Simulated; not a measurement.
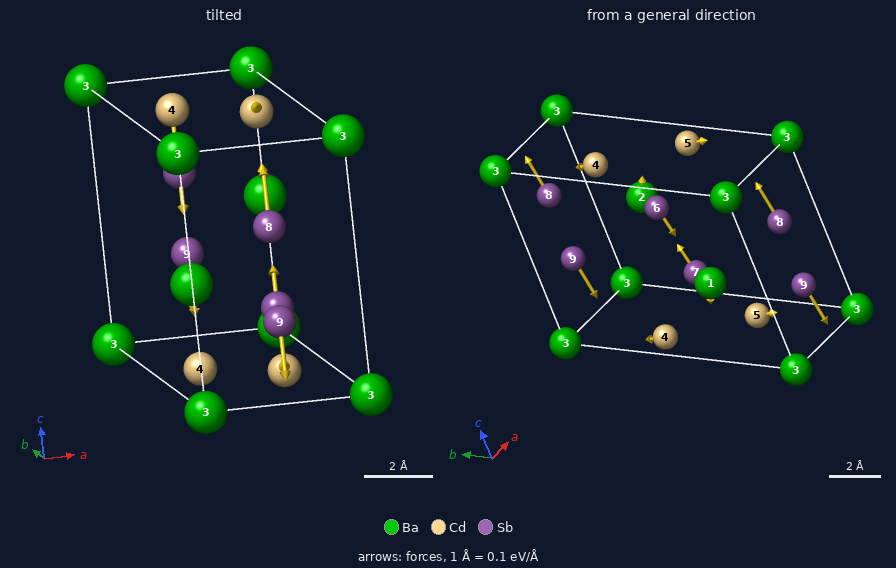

Crystal structure, spheres-only style, seen slightly off an axis and from a general direction. The wireframe shows the simulation cell. The arrows are the computed forces on the atoms.

System: Ba3Cd2Sb4. Results below were computed with DFT, PAW plane waves, PBE; the settings were plane waves up to 420 eV, a 6×6×4 sampling of the Brillouin zone, Fermi-Dirac smearing of 0.065 eV, no spin polarisation.

Would an optimiser stop at this geometry?

No. The atoms still feel forces of up to about 0.14 eV/Å, above a usual threshold of 0.01 to 0.03 eV/Å.

Which atom feels the largest force?

Sb8 and Sb9, about 0.14 eV/Å.

Shown is a measured structure from the Crystallography Open Database, scaled to 102.8 % of the listed volume, as it stood before any relaxation. It was run through an electronic-structure code as a DFT input.

The run behind this (9 atoms in its input) needed 51 s of wall time on one thread (processor not recorded). The program was a development build.
